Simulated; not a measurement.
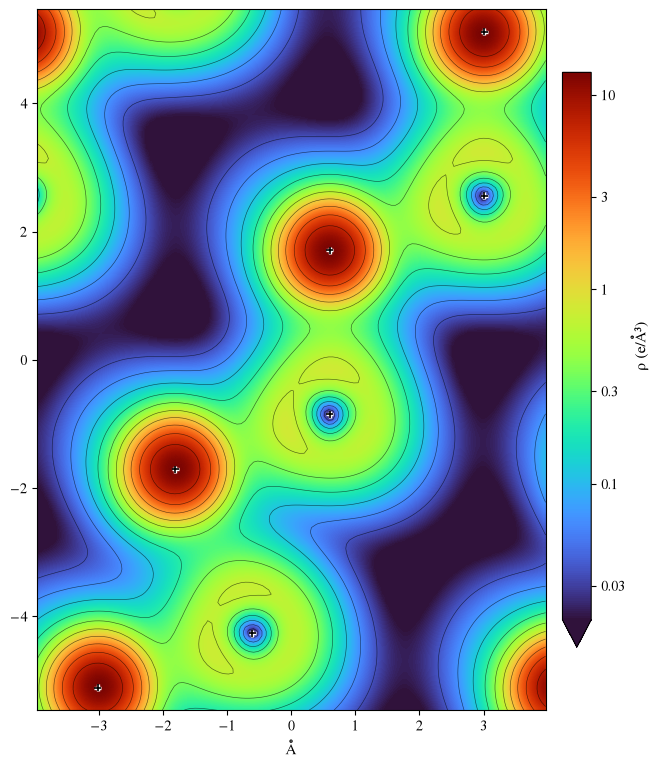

The valence electron density on a plane through atoms (crosses mark nuclei in the plane).

Level of theory: DFT r2SCAN, scalar-relativistic, plane waves, PAW.

Candidates:
A. InP, a = 7.23 Å, b = 4.18 Å, c = 10.30 Å, α = 90.00°, β = 96.72°, γ = 90.00°. Space group Cm; not relaxed (largest force 1.0 eV/Å).
B. Al3P3H2 (slab), a = 3.87 Å, b = 3.87 Å, c = 25.85 Å, α = 90.00°, β = 90.00°, γ = 90.00°. Relaxed with some atoms held in place (force components of up to 0.5 eV/Å remain on those).

> Which system is this?

Candidate A: InP on the (010) plane of the conventional cell, which holds In and P. In–P (2.56 Å): the density is about 0.44 e/Å³ at the midpoint. In–P (2.83 Å): the density is about 0.29 e/Å³ at the midpoint.

Of two timed runs behind this, the shorter took 26 s of wall time and the longer 5.6 min, on 2 to 4 threads of Intel Xeon Platinum 8175M (Skylake/Cascade Lake) or Intel Xeon Platinum 8488C (Sapphire Rapids). Shared hosts; development build.
